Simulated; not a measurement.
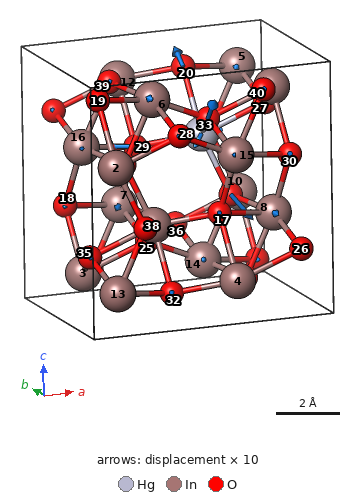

This is a relaxation of a defect cell of composition In$_{15}$HgO$_{24}$. The starting structure is drawn; blue arrows show the displacements, 10 times their true length.

A ball-and-stick model of the cell of the calculation, seen slightly off an axis.

Computed with DFT PBE, scalar-relativistic, plane waves, PAW. Settings: plane-wave cutoff 420 eV; k-point mesh 2 × 2 × 2; occupations gaussian; smearing width 0.02 eV; mesh shifted by (0.5, 0.5, 0.5); collinear spin; atoms relaxed in a fixed cell; force threshold 0.03 eV/Å; at most 40 steps.

Q: Which element moves most?

A: Oxygen: up to 0.12 Å, against 0.07 Å for mercury.

Q: What did the optimiser do to the structure, and how much energy did it gain?

A: The energy falls by 0.305 eV per cell of the calculation in 4 geometry steps. The largest force component goes from 1.2 to 0.0085 eV/Å. The largest moves, 0.12 Å, are those of O atoms. By element the largest moves are O 0.12 Å, Hg 0.07 Å, In 0.03 Å. The lattice vectors keep their values. Near-neighbour distances that change, for instance: Hg–O 2.288 → 2.415 Å, Hg–O 2.156 → 2.240 Å, In–O 2.288 → 2.234 Å, In–O 2.288 → 2.261 Å. Among the angles between lasting bonds that change: In–O–In 131.4° → 135.8°, O–In–O 84.3° → 88.6°, Hg–O–In 131.4° → 127.2°.

Limits of the set-up: the k-point mesh may be coarse for a cell with partly filled bands; the periodic images lie only 8.1 Å apart, so the values are limited by the cell's size.

The PBE relaxation behind this (40 atoms in its input) took 74 s of wall time on 8 threads of Arm Neoverse V2, with a peak memory of 2.5 GiB. Command: `dft run input.yaml --threads 8 --pin off --max-ram 16384MiB --backend cpu --events-out ev --progress --plain --runs-dir out`. The host was shared, so the time is rough. The program was a development build.
